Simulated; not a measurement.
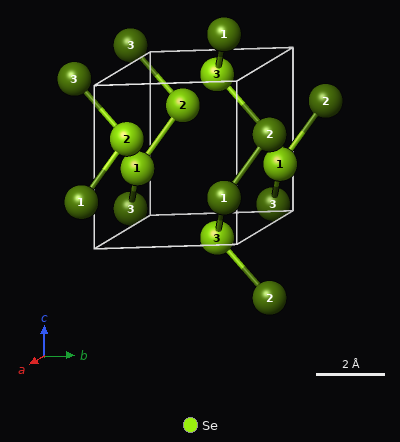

Fig. 1: The input geometry (ball-and-stick view of the cell of the calculation, seen slightly off an axis; neighbours outside the cell are drawn fainter; atoms are numbered from 1 in the order of the input). Near neighbours in the crystal (not all of them lie inside the picture): Se has 2 Se at 2.39 Å.

## Se: band-structure calculation

The run: band-structure calculation of Se (P3₁21, 3 atoms in the cell). Method and program: DFT, PBE, plane waves, PAW, no spin polarisation.

The structure derives from a Materials Project entry. The geometry comes from this level: r2scan-rvv10. Figures and captions count atoms from 1; the log counts them from 0 in places.

## Output
```
scf.n_extra_bands = 4 over 24 filled bands (N_el = 48.0): the run solves 28 bands
Engine: dft, aarch64-unknown-linux-gnu
Pseudopotentials: kind: paw
Pseudopotential: Se, paw, valence charge 16, recommended cutoff 420 eV (normal), Se.paw
Functional definition: PBE
  parameter kappa = 0.804
  parameter beta = 0.06672455060314922
  exchange = pbe_x(kappa = kappa, mu = beta*pi^2/3)
  correlation = pbe_c(beta = beta)
Crystal: 3 atoms, lattice volume = 80.443 Å³
Basis set: ecut = 420 eV, 1547 PW (Γ), exchange–correlation on 60×60×72 points (8 copies of the dense FFT grid, shifted against one another)
Bands: 28, of which v1, the nominal top of the filled ones, is band 24 counted from 1 (23 counted from 0)
Symmetry: 6 space group operations
Space group: P3121 (ITA 152), of the structure as read, at distance tolerance 4.3e-5 Å
k-points: 100 of 864 (time reversal used)
Non-local potential: Se, projectors of the file, l = 0: 2, l = 1: 2, l = 2: 3, l = 3: 1
PAW form: soft (Blöchl's): semilocal exchange-correlation on the pseudo side does not see the compensation charge
PAW one-centre angular grid: Se, 590 points (default); XC on 64 Gauss nodes
Initial density: superposition of atomic densities (neutral atoms: chi_scale 0, normalization atom), corrected by the library's trained network
Initial wavefunctions: pseudopotential atomic-orbital guess
Functional: x = pbe(κ = 0.804, μ = 0.2195149727645171), c = pbe(β = 0.06672455060314922)
SCF iter   1: F=—  HF=-16407.206344 eV  |F-HF|=—  |Δ(HF+E_count)|=         —  Δρ=1.43e-3  dr2=9.82e-4  ethr=1.77e-3  ⟨swp⟩=6.2  Hψ=12014  notcnv=0
preconditioner: auto → Resta (q_TF=auto, 2.503 Å⁻¹)  ε∞=4.3  [insulator: Δε(μ)=0.822 eV  Ē_g=9.624 eV  σ=0.020 eV  W_gap=1.00  n_scr=22 (ndim 8)  ℏωp=17.6 eV  f_vac=0.083  D(μ)=0.00/eV (n_scr^D=0)  ε∞_Penn≈4.3]
SCF iter   2: F=—  HF=-16407.206705 eV  |F-HF|=—  |Δ(HF+E_count)|=   3.61e-4  Δρ=8.53e-4  dr2=3.59e-4  ethr=2.04e-6  ⟨swp⟩=2.0  Hψ=6403  notcnv=0
SCF iter   3: F=—  HF=-16407.207094 eV  |F-HF|=—  |Δ(HF+E_count)|=   3.89e-4  Δρ=2.24e-4  dr2=3.30e-5  ethr=7.48e-7  ⟨swp⟩=3.0  Hψ=5600  notcnv=0
SCF iter   4: F=—  HF=-16407.207113 eV  |F-HF|=—  |Δ(HF+E_count)|=   1.93e-5  Δρ=7.20e-5  dr2=2.64e-6  ethr=6.88e-8  ⟨swp⟩=2.0  Hψ=5200  notcnv=0
SCF iter   5: F=—  HF=-16407.207117 eV  |F-HF|=—  |Δ(HF+E_count)|=   3.58e-6  Δρ=1.94e-5  dr2=3.83e-7  ethr=5.50e-9  ⟨swp⟩=2.0  Hψ=5200  notcnv=0
SCF iter   6: F=-16407.207117 eV  HF=-16407.207117 eV  |F-HF|=6.14e-8  |Δ(HF+E_count)|=   1.95e-7  Δρ=8.03e-6  dr2=6.02e-8  ethr=2.08e-10  ⟨swp⟩=5.7  Hψ=12674  notcnv=0
SCF 1 converged in 6 iterations: F = -16407.207117 eV  dr2 = 6.02e-8
  greatest PAW one-centre occupation: 1.000 electrons in one spin orbital (limit 2), on the Se atom at site 1 (counted from 0), in its partial waves of l = 2
NSCF: frozen V_eff on 93 k-points
SCF converged after 6 iterations
Free energy (F): -16407.207117 eV
Harris-Foulkes:  -16407.207117 eV  (|F-HF|=6.14e-8)
Internal energy: -16407.207117 eV  (E = F + TS)
E sigma→0 (E₀):  -16407.207117 eV
Fermi energy:    7.517056 eV
--- Per-component energies (eV) ---
  E_band       = -1216.796765
  E_kinetic    = 351.756227
  E_local      = -7636.315294  (includes V_loc(G=0)·N_el)
  E_nonlocal   = -1783.203825
  E_hartree    = 3745.256278
  E_xc         = -310.983967
  E_vxc        = -292.217581  (∫ρ·V_xc dr)
  E_paw        = -5735.933157  (= ΣΔE_a)
  E_vpaw       = 652.661263  (= ΣTr[D̂ρ^β])
  E_aug_tail   = -0.001774  (compensation charges beyond the density's cutoff)
  E_ewald      = -5037.781607
  E_smearing   = -0.000000  (= −TS)
  E_closure    = -0.000000  (closes the sum)
  Σ components = -16407.207117   (vs F -16407.207117, Δ=0.00e0)
--- Forces (eV/Å), atoms counted from 1 ---
  atom   1  Se     0.30454664    -0.00000000     0.00000000
  atom   2  Se    -0.15227332     0.26374513    -0.00000000
  atom   3  Se    -0.15227332    -0.26374513    -0.00000000
  max |Σ_I F_I| component: 1.11e-16 eV/Å
--- Stress (GPa, compression-positive) ---
        1.997985       0.000000      -0.000000
        0.000000       1.997985       0.000000
       -0.000000       0.000000       2.777492
  P = ⅓ Tr σ = 2.2578 GPa (22.578 kbar)
--- Band table (eV; the first three rows and the last of 100) ---
  k-point 0: bands = ["-41.1841", "-41.1841", "-41.1494", "-41.1430", "-41.1430", "-41.0985", "-40.9710", "-40.9657", "-40.9657", "-40.9203", "-40.9203", "-40.9173", "-40.8900", "-40.8660", "-40.8660", "-8.7117", "-4.6722", "-4.6722", "3.3546", "3.3546", "3.4213", "5.1291", "5.1291", "6.6933", "8.8571", "8.8571", "9.2782", "13.3662"]
  k-point 1: bands = ["-41.1932", "-41.1736", "-41.1501", "-41.1466", "-41.1375", "-41.1014", "-40.9709", "-40.9674", "-40.9642", "-40.9212", "-40.9194", "-40.9174", "-40.8886", "-40.8698", "-40.8633", "-8.5838", "-5.7630", "-3.6023", "2.9371", "3.4933", "3.6418", "5.1424", "5.3471", "6.5109", "8.6622", "8.6666", "9.0280", "13.8900"]
  k-point 2: bands = ["-41.1993", "-41.1638", "-41.1523", "-41.1488", "-41.1297", "-41.1092", "-40.9705", "-40.9687", "-40.9630", "-40.9219", "-40.9186", "-40.9176", "-40.8849", "-40.8746", "-40.8617", "-8.2044", "-6.7586", "-2.7461", "2.4861", "3.6701", "3.8146", "5.3136", "5.6992", "6.0706", "8.3459", "8.3846", "8.5951", "13.4726"]
  k-point 99: bands = ["-41.2013", "-41.1563", "-41.1563", "-41.1494", "-41.1196", "-41.1196", "-40.9699", "-40.9699", "-40.9624", "-40.9226", "-40.9177", "-40.9177", "-40.8811", "-40.8811", "-40.8593", "-7.1066", "-7.1066", "-3.6363", "1.3544", "2.1046", "2.1046", "6.0043", "6.9330", "6.9330", "7.9174", "9.7392", "9.7392", "13.8711"]
```

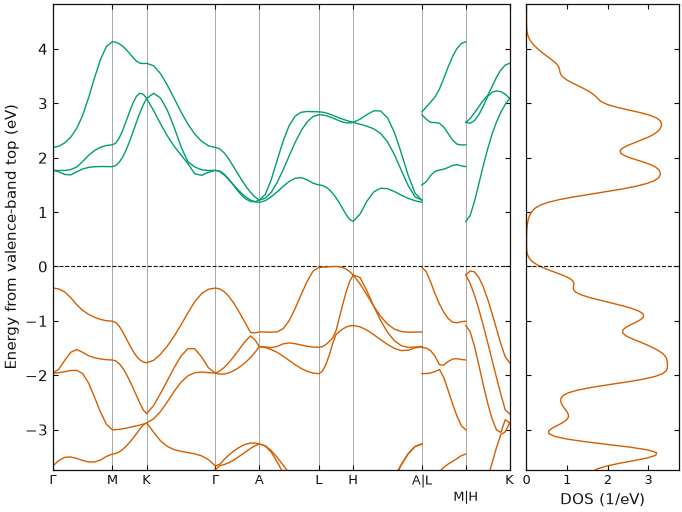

Fig. 2: Band structure along Γ–M–K–Γ–A–L–H–A|L–M|H–K and density of states (the curve is built from the levels of the k mesh with Gaussians 0.3 eV wide, which also blur the band edges), with energies from the valence-band top. There is a gap of 0.83 eV on this path, indirect, from between L and H to H.

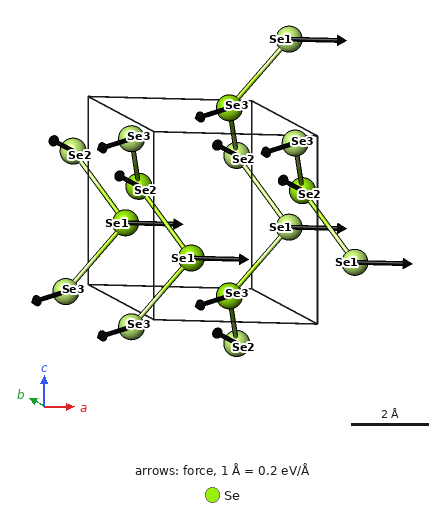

Fig. 3: Forces on the atoms as black arrows (ball-and-stick view of the cell of the calculation, seen slightly off an axis; neighbours outside the cell are drawn fainter; atoms are numbered from 1 in the order of the input). The largest act on all 3 Se atoms (0.30 eV/Å). The geometry is not a stationary point of this energy.

The run was set up as follows.

## The input
```yaml
crystal:
  lattice:
    - [4.2926573531, 0.0, 0.0]
    - [-2.1463286765, 3.7175503175, 0.0]
    - [0.0, 0.0, 5.0408504863]
  atoms:
    - { symbol: Se, position: [0.2284670354, 0.0, 0.3333333333] }
    - { symbol: Se, position: [0.0, 0.2284670354, 0.6666666667] }
    - { symbol: Se, position: [0.7715329646, 0.7715329646, 0.0] }
kpoints:
  mp_grid: { grid: [12, 12, 6] }
  band_path:
    path:
      - [[0.0, 0.0, 0.0], [0.5, 2.141624029867e-17, 1.62345361279e-18], [0.3333333333333, 0.3333333333333, 3.246907225552e-18], [0.0, 0.0, 0.0], [-3.753726060919e-46, 1.288652923715e-34, 0.5], [0.5, 2.226841347039e-17, 0.5], [0.3333333333333, 0.3333333333333, 0.5], [-3.753726060919e-46, 1.288652923715e-34, 0.5]]
      - [[0.5, 2.226841347039e-17, 0.5], [0.5, 2.141624029867e-17, 1.62345361279e-18]]
      - [[0.3333333333333, 0.3333333333333, 0.5], [0.3333333333333, 0.3333333333333, 3.246907225552e-18]]
    npoints: 10
hamiltonian:
  xc: pbe
scf:
  occupations: { method: fermi_dirac, width: 0.02 }
  n_extra_bands: 4
output:
  forces: true
  stress: true
  eigenvalues: true
```

Launch command:
```bash
dft run input.yaml --threads 4 --pin off --max-ram 7372MiB --backend cpu --events-out ev --progress --plain --runs-dir out
```

## Results in brief

```csv
quantity,value
outcome,converged
space group (tolerance 0.01 Å),P3₁21 (152)
electrons treated,48
free energy,−16407.2071 eV
Fermi energy,7.517 eV
gap on the k-point mesh,0.83 eV
pressure,2.26 GPa
largest force (length of the vector),0.305 eV/Å
hardware,"4 threads of Arm Neoverse V2, 24 GiB of memory available, shared host"
wall time,6.5 s (CPU time 25 s)
peak memory,0.45 GiB
```
